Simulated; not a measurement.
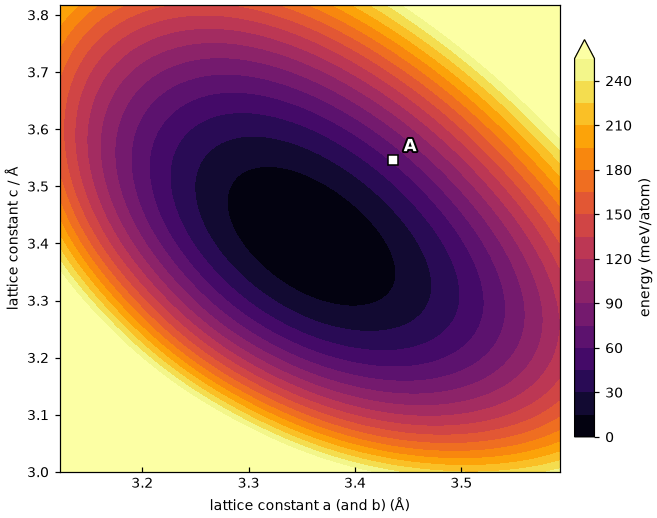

HfS (P-6m2, No. 187; 2 atoms in the cell). The energy is mapped over the lattice constants a and c of the conventional cell. The first coordinate is: lattice constant a (and b); the second: lattice constant c. Nothing is relaxed (symmetry fixes all fractional coordinates). The grid has 7 × 7 points. Points are written as (first, second). Energies are in meV/atom, from the lowest grid point. Level of theory: DFT PBEsol, scalar-relativistic, plane waves, PAW. Settings: cutoff 420 eV, k-mesh 15×15×14 in the order of the run's cell vectors, gaussian smearing 0.15 eV, no spin polarisation.

In the figure: filled contours, one colour for all values above the top of the scale, the point A. Between grid points the surface is interpolated.

Q: Which way does the force act at A, and how strong is it?

A: A, at (3.436 Å, 3.546 Å), is not a stationary point. The computed force is 700 meV/atom for each Å towards smaller values of lattice constant a (and b) and 460 meV/atom for each Å towards smaller values of lattice constant c.

PAW datasets: the set soft_1.

Cost: a run of the calculation behind this (2 atoms in its input) needed 11 min of wall time on one thread of Arm Neoverse V2. Launch command: `dft run input.yaml --threads 1 --pin off --max-ram 2048MiB --backend cpu --events-out ev --progress --plain --runs-dir out`. The host was shared, and the program was a development build.
